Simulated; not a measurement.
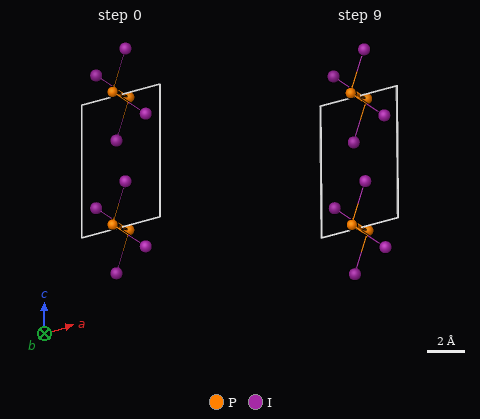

The structure of solid PI2 (set up in P-1) before (left) and after (right) a relaxation, at one scale.

Style: ball-and-stick. Shown: the cell of the calculation, along the b axis.

Level of theory: DFT PBE+D3(BJ), scalar-relativistic, plane waves, PAW.

Input
```yaml
crystal:
  lattice:
    - [4.461, 0.0, 0.0]
    - [1.0071118292, 6.9716326469, 0.0]
    - [2.0433118321, 0.8978982204, 6.9987407112]
  atoms:
    - { symbol: P, position: [0.607, 0.1395, 0.9628] }
    - { symbol: P, position: [0.393, 0.8605, 0.0372] }
    - { symbol: I, position: [0.44239, 0.22834, 0.66245] }
    - { symbol: I, position: [0.55761, 0.77166, 0.33755] }
    - { symbol: I, position: [0.18239, 0.3085, 0.19424] }
    - { symbol: I, position: [0.81761, 0.6915, 0.80576] }
basis:
  ecutwfc: 420
kpoints:
  mp_grid: { grid: [6, 4, 4] }
hamiltonian:
  xc: pbe
  dispersion: d3bj
scf:
  occupations: { method: gaussian, width: 0.02 }
output:
  forces: true
  stress: true
  eigenvalues: true
  write_density: true
  write_potential: true
  elf: true
  volumetric_format: npy
relax:
  adjacent_minimum: "off"
  f_tol: 0.02
  max_steps: 70
  cell: { stress_tol: 0.03 }
```

Launched with:
```bash
dft run input.yaml --threads 2 --pin off --max-ram 5120MiB --backend cpu --events-out ev --progress --plain --runs-dir out
```

Describe what moved and what it gained.

Answer. After 7 accepted moves (9 points after the start) the energy has fallen by 3.6 meV per atom. Largest force component: 0.29 eV/Å at the start, 0.0093 eV/Å at the end. The pressure goes from 0.35 to −0.01 GPa. The line search rejected the trial step at point 4 of the run, counted from 0. At 1 point the geometry stayed and the basis and grid were re-selected for the new cell (energy shift of 0.1 meV per atom at most each time). The largest moves relative to the cell, 0.074 Å, are those of I3 and I4. I4 goes roughly along [3 0 1]. By element the largest moves are I 0.074 Å, P 0.023 Å. The volume changes by −3.5 %, with a 4.461 → 4.359 Å (−2.3 %), b 7.044 → 6.974 Å (−1.0 %), c 7.346 → 7.292 Å (−0.7 %), α 80.8° → 80.9°, β 73.8° → 74.6°, γ 81.8° → 82.3°. Among the contacts that change: P1–I3 2.475 → 2.499 Å, P1–P2 2.230 → 2.242 Å. The space group stays P-1 (No. 2). Cost: 3.1 min on 2 threads of Arm Neoverse V1, with other jobs on the host, peak memory 0.72 GiB.
